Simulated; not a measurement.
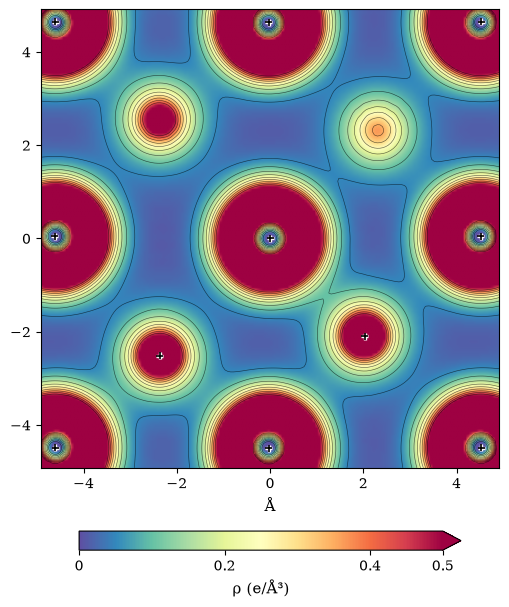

The valence charge density (pseudo) on a plane through atoms (crosses mark nuclei in the plane).

The calculation used DFT PBE, scalar-relativistic, plane waves, PAW.

Candidates:
A. K, a = 4.43 Å, b = 4.43 Å, c = 15.65 Å, α = 90.00°, β = 90.00°, γ = 90.00°. Space group I4₁/amd; a structure from a database of computed crystals, not necessarily the ambient phase; changed on purpose from its base cell (strained and moved within a subgroup).
B. CsH, a = 9.14 Å, b = 9.14 Å, c = 9.14 Å, α = 60.00°, β = 60.00°, γ = 60.00°. Space group P1; not relaxed (largest force 0.7 eV/Å).
C. Zr, a = 3.57 Å, b = 3.57 Å, c = 3.57 Å, α = 90.02°, β = 89.98°, γ = 90.02°. Space group Im-3m; changed on purpose from its base cell (strained and moved within a subgroup, then relaxed).

> Which system is this?

Candidate B: CsH on the (110) plane of the conventional cell, which holds Cs and H. Cs–H (2.92 Å): the density is about 0.16 e/Å³ at the midpoint.

Wall time of the runs: PBE single point (2 runs, 2 to 16 atoms), 10 to 21 s each on 1 to 4 threads; PBE cell relaxation, 18 s on one thread. The processor wasn't recorded. Each time covers all that its run computed. The program was a development build.
